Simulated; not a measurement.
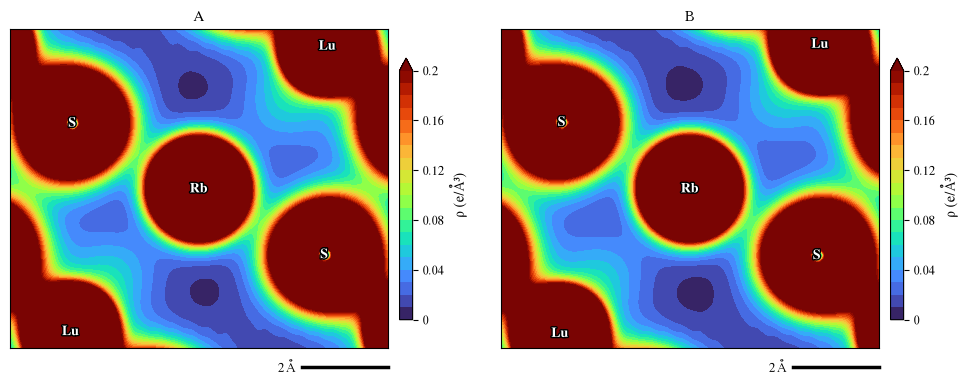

RbLuS2. The valence electron density of two cells that differ in size, on the (101̄) plane of each (indices in the axes of the calculation cell), at one length scale and on one colour scale: B has 27.8 Å³ an atom and A 26.8.

Level of theory: Kohn-Sham DFT of a periodic cell, PBE, built-in PAW.

In a PAW calculation such maps are meaningful between the atoms, not at the nuclei.

> What does the compression do to the bonding and the properties?

From the larger cell to the smaller, Rb–S goes from 3.36 to 3.32 Å, and the density at its midpoint from 0.08 to 0.09 e/Å³; the pressure goes from −2.4 to −0.6 GPa; the Kohn–Sham gap goes from 2.4 eV to 2.3 eV.

Of two timed runs behind this (PBE single point; inputs of 4 atoms), the shorter took 8.2 s of wall time and the longer 9.2 s, on 2 threads of Intel Xeon at 2.7 GHz. The hosts were shared with other jobs. The program was a development build.
